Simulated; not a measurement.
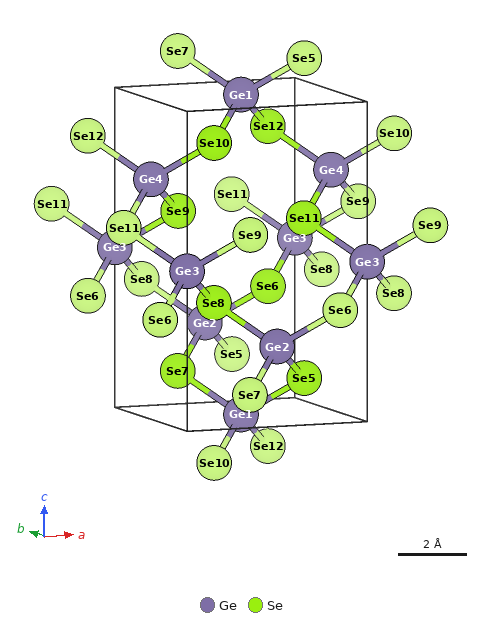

The structure as given in the input (ball-and-stick view of the cell of the calculation, seen slightly off an axis; neighbours outside the cell are drawn fainter; atoms are numbered from 1 in the order of the input).

## Single-point calculation of GeSe2

System: GeSe2 (I-42d, 12 atoms in the cell).
Method: DFT PBEsol, scalar-relativistic, plane waves, PAW.

The structure derives from an entry of the Crystallography Open Database. The run did not end well. It belongs to a series of runs on one base structure; here: band edges sought over the zone. Figures and captions count atoms from 1; the log counts them from 0 in places.

Input:
```yaml
crystal:
  lattice:
    - [5.7814024264, 0.0, 0.0]
    - [0.0, 5.7814024264, 0.0]
    - [0.0, 0.0, 9.6196009541]
  atoms:
    - { symbol: Ge, position: [0.5, 0.5, 0.0] }
    - { symbol: Ge, position: [0.5, 0.0, 0.25] }
    - { symbol: Ge, position: [0.0, 0.0, 0.5] }
    - { symbol: Ge, position: [0.0, 0.5, 0.75] }
    - { symbol: Se, position: [0.751067383, 0.25, 0.125] }
    - { symbol: Se, position: [0.75, 0.748932617, 0.375] }
    - { symbol: Se, position: [0.248932617, 0.75, 0.125] }
    - { symbol: Se, position: [0.25, 0.251067383, 0.375] }
    - { symbol: Se, position: [0.251067383, 0.75, 0.625] }
    - { symbol: Se, position: [0.25, 0.248932617, 0.875] }
    - { symbol: Se, position: [0.748932617, 0.25, 0.625] }
    - { symbol: Se, position: [0.75, 0.751067383, 0.875] }
basis:
  ecutwfc: 420
kpoints:
  mp_grid: { grid: [6, 6, 4] }
  band_path: { path: [VBM, CBM], npoints: 2 }
hamiltonian:
  xc: pbesol
scf:
  occupations: { method: gaussian, width: 0.02 }
output:
  forces: true
  stress: true
  eigenvalues: true
checkpoint:
  read: start.run
  write: ck
  compress: false
  write_wavefunctions: false
  write_every: 100000
```

Hardware: 1 thread of Arm Neoverse N1, 60 GiB of memory available, shared host.

Run as:
```bash
dft run input.yaml --threads 1 --pin off --max-ram 2560MiB --backend cpu --events-out ev --progress --plain --runs-dir out
```

Log:
```
Engine: dft, aarch64-unknown-linux-gnu
Pseudopotentials: kind: paw
Pseudopotential: Ge, paw, valence charge 14, recommended cutoff 420 eV (normal), Ge.paw
Pseudopotential: Se, paw, valence charge 16, recommended cutoff 420 eV (normal), Se.paw
Functional definition: PBEsol
  exchange = pbesol_x
  correlation = pbesol_c
Crystal: 12 atoms, lattice volume = 321.531 Å³
Basis set: ecut = 420 eV, 6285 PW (Γ), exchange–correlation on 80×80×144 points (8 copies of the dense FFT grid, shifted against one another)
Bands: 111, of which v1, the nominal top of the filled ones, is band 92 counted from 1 (91 counted from 0)
Symmetry: 16 space group operations
Space group: I-42d (ITA 122), of the structure as read, at distance tolerance 6.9e-5 Å
k-points: 30 of 144 (time reversal used)
Non-local potential: Ge, projectors of the file, l = 0: 2, l = 1: 2, l = 2: 3, l = 3: 1
Non-local potential: Se, projectors of the file, l = 0: 2, l = 1: 2, l = 2: 3, l = 3: 1
PAW form: soft (Blöchl's): semilocal exchange-correlation on the pseudo side does not see the compensation charge
PAW frozen core: Ge, regenerated for the run's functional, and the local potential with it (the file was generated under x = pbe(κ = 0.804, μ = 0.2195149727645171), c = pbe(β = 0.06672455060314922))
PAW frozen core: Se, regenerated for the run's functional, and the local potential with it (the file was generated under x = pbe(κ = 0.804, μ = 0.2195149727645171), c = pbe(β = 0.06672455060314922))
PAW one-centre angular grid: Ge, 590 points (default); XC on 64 Gauss nodes
PAW one-centre angular grid: Se, 590 points (default); XC on 64 Gauss nodes
Initial density: read from a saved state, or passed on in memory by an earlier SCF of this step, an earlier step, the calling program or the single point that the run made first
Stability of the state it starts from, as read at its close in the unpolarized treatment: not read negative (Ritz values of 1 − χ₀K, real part plus size of imaginary part, from 0.99 to 1.4, by its mixing steps under the symmetry group of the SCF that read it)
Initial wavefunctions: pseudopotential atomic-orbital guess
Functional: x = pbesol(κ = 0.804, μ = 0.12345679012345678), c = pbesol(β = 0.046)
iter 1 solved again at ethr=6.57e-8 eV; its pass at ethr=3.10e-3 eV (dr2=1.21e-4 eV) is discarded
SCF iter   1: F=—  HF=-60410.314731 eV  |F-HF|=—  |Δ(HF+E_count)|=         —  Δρ=4.06e-6  dr2=5.24e-8  ethr=6.57e-8  ⟨swp⟩=3.1  Hψ=19884  notcnv=0
preconditioner: auto → Resta (q_TF=auto, 2.486 Å⁻¹)  ε∞=3.7  [insulator: Δε(μ)=1.338 eV  Ē_g=10.085 eV  σ=0.020 eV  W_gap=1.00  n_scr=74 (ndim 8)  ℏωp=16.6 eV  f_vac=0.100  D(μ)=0.00/eV (n_scr^D=0)  ε∞_Penn≈3.7]
SCF iter   2: F=—  HF=-60410.314718 eV  |F-HF|=—  |Δ(HF+E_count)|=   1.33e-5  Δρ=2.25e-6  dr2=2.13e-8  ethr=2.85e-11  ⟨swp⟩=6.6  Hψ=12666  notcnv=0
SCF iter   3: F=-60410.314718 eV  HF=-60410.314718 eV  |F-HF|=1.36e-8  |Δ(HF+E_count)|=   2.68e-8  Δρ=1.32e-6  dr2=7.71e-9  ethr=1.16e-11  ⟨swp⟩=2.0  Hψ=8532  notcnv=0
SCF 1 converged in 3 iterations: F = -60410.314718 eV  dr2 = 7.71e-9
  greatest PAW one-centre occupation: 1.000 electrons in one spin orbital (limit 2), on the Se atom at site 9 (counted from 0), in its partial waves of l = 2
NSCF: frozen V_eff on 40 k-points
NSCF: frozen V_eff on 40 k-points
NSCF: frozen V_eff on 35 k-points
```

Outcome:

| quantity | value |
| --- | --- |
| outcome | stopped at the time limit |
| space group (tolerance 0.01 Å) | I-42d (122) |
| wall time | 9.6 min |
| peak memory | 1 GiB |

The run was cut off by its time limit, so the output is incomplete.
